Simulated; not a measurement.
LiNbO2

The calculation's input:

```
crystal:
  lattice:
    - [2.903350648, 0.0, 0.0]
    - [-1.451675324, 2.5143754173, 0.0]
    - [0.0, 0.0, 10.4353057104]
  atoms:
    - { symbol: Li, position: [0.0, 0.0, 0.0] }
    - { symbol: Li, position: [0.0, 0.0, 0.5] }
    - { symbol: Nb, position: [0.2558366658, 0.6666666667, 0.75] }
    - { symbol: Nb, position: [0.7441633342, 0.3333333333, 0.25] }
    - { symbol: O, position: [0.4049275709, 0.6666666667, 0.1231766285] }
    - { symbol: O, position: [0.5950724291, 0.3333333333, 0.6231766285] }
    - { symbol: O, position: [0.4049275709, 0.6666666667, 0.3768233715] }
    - { symbol: O, position: [0.5950724291, 0.3333333333, 0.8768233715] }
basis:
  ecutwfc: 500
kpoints:
  mp_grid: { grid: [12, 12, 4] }
hamiltonian:
  xc: r2scan
scf:
  occupations: { method: gaussian, width: 0.05 }
output:
  forces: true
  stress: true
  eigenvalues: true
  write_density: true
  write_potential: true
  elf: true
  volumetric_format: npy
```

Launched as:

```sh
dft run input.yaml --threads 2 --pin off --max-ram 5120MiB --backend cpu --events-out ev --progress --plain --runs-dir out
```

Below, planes, directions and counts refer to the conventional cell (a = 2.90 Å, b = 10.44 Å, c = 2.90 Å, α = 90.00°, β = 120.00°, γ = 90.00°).

Space group P2₁/m; not relaxed (largest force 0.4 eV/Å).

Theory: DFT r2SCAN, scalar-relativistic, plane waves, PAW.

Q: Predict the valence pseudo-density and electron localisation function between the atoms.

A: Nb–O (2.15 Å): the density is about 0.59 e/Å³ at the midpoint; the ELF peaks at about 0.80 in the valence shell of O, 0.6 Å from its nucleus, and drops to about 0.15 between the two atoms; no shared electron pair shows on this line.
Li–O (2.26 Å): ρ is about 0.18 e/Å³ halfway; the ELF peaks at about 0.85 in the valence shell of O, 0.6 Å from its nucleus, and falls to about 0 next to Li; a closed-shell, largely ionic contact.
The ELF has a maximum of about 0.80 in the space between the atoms, on no atom or two-centre bond.

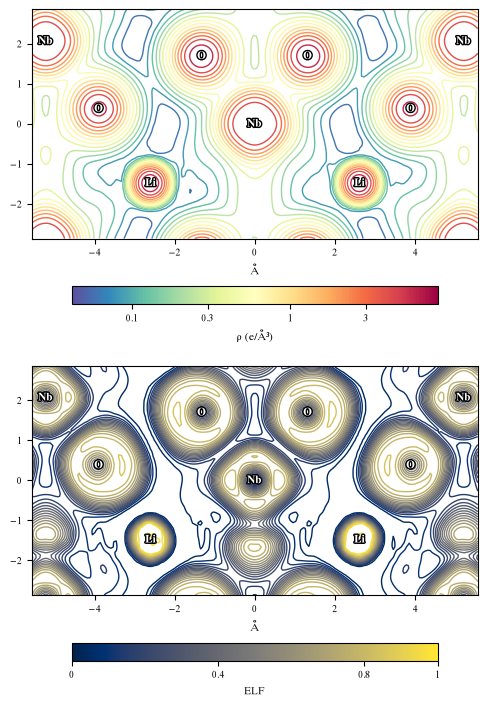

Computed valence pseudo-density and electron localisation function on the (101) plane of the conventional cell, in this order. 

The r2SCAN single point behind this (8 atoms in its input) needed 56 s of wall time on 2 threads of Intel Xeon Platinum 8259CL (Skylake/Cascade Lake), with a peak memory of 1 GiB. The host was shared, and the program was a development build.
